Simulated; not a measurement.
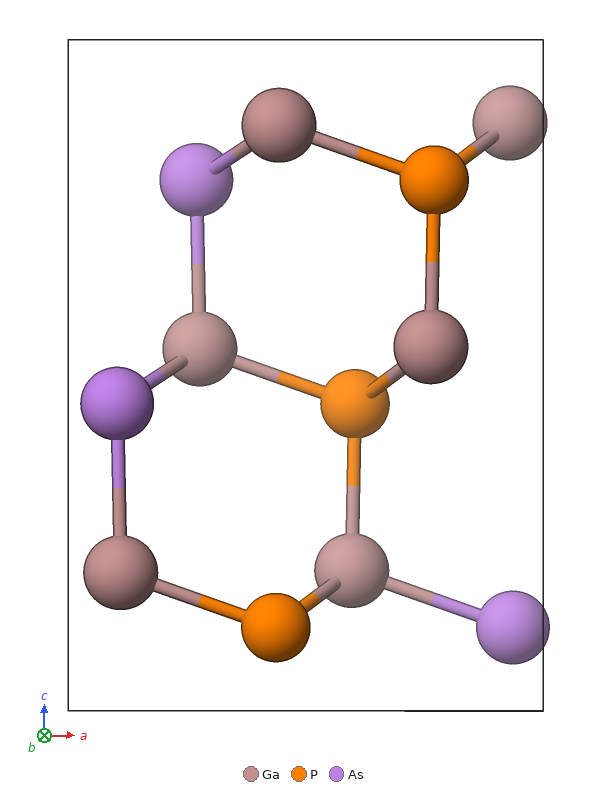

A ball-and-stick rendering, viewed along the b axis. The conventional unit cell is outlined; an atom on or near a face, edge or corner is repeated at each equivalent position.

The lattice constants are a = 6.80 Å, b = 3.92 Å, c = 9.61 Å, α = 90.00°, β = 90.02°, γ = 90.00°.

Connected in the drawing: As–Ga up to 3.05 Å, Ga–P up to 2.98 Å (cut-off distances).

The composition is Ga2AsP.

Q: What lies around P?

A: Four Ga in a tetrahedral arrangement at about 2.4 Å.

Q: What is the topology of the bonding, in broad terms?

A: The bonds build a three-dimensional framework.

The structure comes from a structure listed in the Materials Project. The cell was then strained or its atoms displaced on purpose. It went into a calculation with the program.

Run time: the PBEsol single point behind this (12 atoms in its input) took 21 s of wall time on 2 threads of Intel Xeon 6975P-C (Granite Rapids), with a peak memory of 1 GiB. The host was shared, and the program was a development build.
